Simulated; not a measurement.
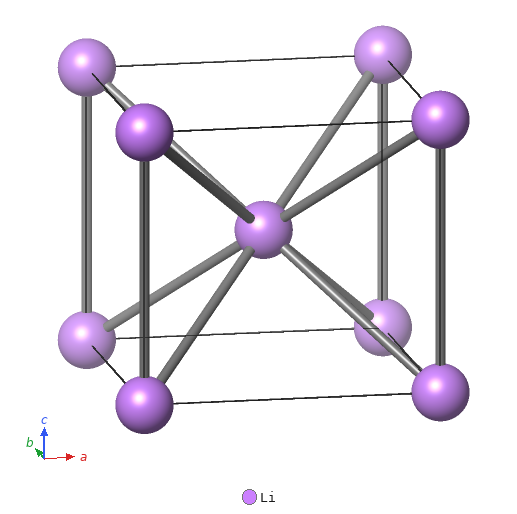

Structure drawing (ball-and-stick), viewed slightly off an axis. The lines enclose the conventional unit cell; boundary atoms appear with their images.

Cell constants: a = 3.780 Å, b = 3.780 Å, c = 3.500 Å, α = 90.00°, β = 90.00°, γ = 90.00°.

Q: How many atoms make up the cell?

A: 2 (lithium), counting shared atoms by their share.

Q: Identify the Bravais lattice.

A: Body-centred tetragonal.

Q: What is the Hermann-Mauguin symbol of the space group?

A: I4/mmm (No. 139), with Li on 2a.

Q: In how many dimensions do the bonds extend?

A: The bonds build a three-dimensional framework.

The model was built from a measured structure from the Crystallography Open Database. The cell was then strained or its atoms displaced on purpose. It was run through an electronic-structure code as a DFT input.

The PBE single point behind this took 7.5 s of wall time on one thread of virtual AMD Turin (Zen 5), with a peak memory of 0.44 GiB. The host was shared with other jobs. The program was a development build.
